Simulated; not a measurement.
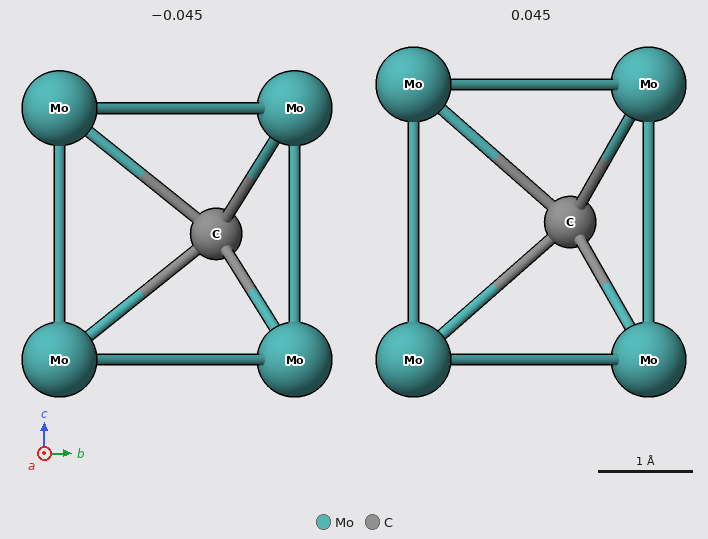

A crystal of MoC (set up in P-6m2), under strain along c alone (the other axes held, atoms fixed by symmetry), with energies (extrapolated to zero smearing) counted from the relaxed crystal, which is the row at zero. The picture shows the first and the last member. A ball-and-stick model of the cell of the calculation, seen along the a axis.

Computed with an electronic-structure code: DFT PBEsol, scalar-relativistic, plane waves, PAW. Settings: plane-wave cutoff 420 eV; k-point mesh 18 × 18 × 14; occupations gaussian; smearing width 0.1 eV; no spin polarisation.

| strain | energy (meV/atom) | a (Å) | c (Å) |
| --- | --- | --- | --- |
| −0.045 | 63.40 | 2.892 | 2.679 |
| −0.03 | 27.16 | 2.892 | 2.721 |
| −0.015 | ? | ? | ? |
| 0.0 | 0.00 | 2.892 | 2.805 |
| 0.015 | 6.12 | 2.892 | 2.847 |
| 0.03 | 23.53 | 2.892 | 2.889 |
| 0.045 | 51.31 | 2.892 | 2.931 |

**One row is withheld. What does the calculation give there?**

A parabola through three neighbouring rows (−0.045, −0.03, 0.0) gives, with Lagrange weights, (−0.3333)(63.40) + (1.0000)(27.16) + (0.3333)(0.00) = 6.03 meV/atom. The calculation gives 6.53 meV/atom (a = 2.892 Å, c = 2.763 Å). The estimate is 0.50 meV/atom too low. From the first member to the last: Mo–Mo 2.679 → 2.931 Å, C–Mo 2.140 → 2.222 Å.

The whole series:

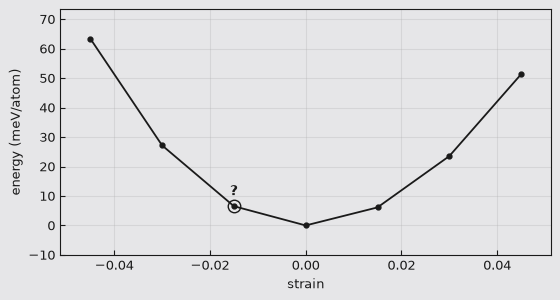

Timing: 7 of the runs behind this (PBEsol single point; inputs of 2 atoms) needed 6.5 to 9.7 s of wall time each (median 6.6 s), on one thread (processor not recorded). Launch command: `dft run input.yaml --threads 1 --pin off --max-ram 1331MiB --backend cpu --events-out ev --progress --plain --runs-dir out`. The program was a development build.
